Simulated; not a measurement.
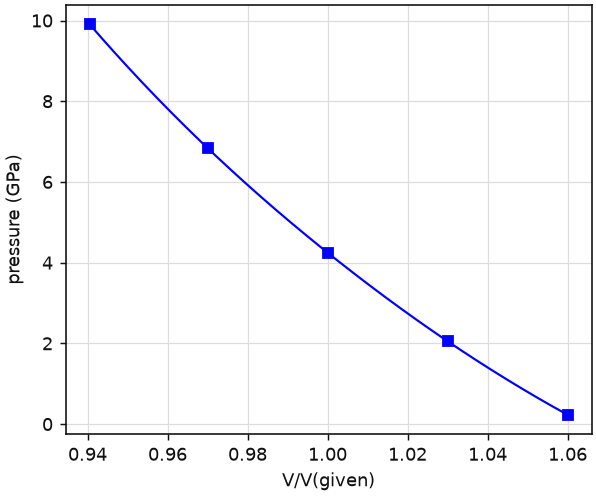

The picture above shows the pressure against V/V(given).

Method: periodic Kohn-Sham DFT of a crystal at fixed atoms, scaled to the stated factor times the given cell; pressure positive in compression, energy less spherical unpolarised free atoms. Level: PBE.

Q: For which of these solids was it computed?
A. ZnCu, Pm-3m (No. 221), 12.8 Å³/atom
B. AgF, Fm-3m (No. 225), 14.9 Å³/atom
C. NbIr, P4/mmm (No. 123), 15.7 Å³/atom

A: B, AgF: pressure from 0.230 GPa to 9.909 GPa. The others give: ZnCu, pressure from −4.1 GPa to 11.3 GPa; NbIr, pressure from −8.0 GPa to 27.0 GPa.

For AgF, limits of the calculation: the volumes run don't bracket the minimum of the energy, so any equilibrium value is extrapolated.

For NbIr, limits of the calculation: field gradient without spin-orbit coupling on heavy atoms; no gap: field gradients move with the k mesh; no spin-orbit coupling on heavy atoms; the atomic fractions, and in a volume scan the shape, are frozen while scaling, which makes layered, chain and framework solids too stiff.

Timing: 15 timed runs behind this (inputs of 2 atoms) took 3.1 to 31 s of wall time each (median 5.8 s), on one thread of Intel Xeon Platinum 8259CL (Skylake/Cascade Lake) or Intel Xeon Platinum 8488C (Sapphire Rapids). The hosts were shared, and the program was a development build.
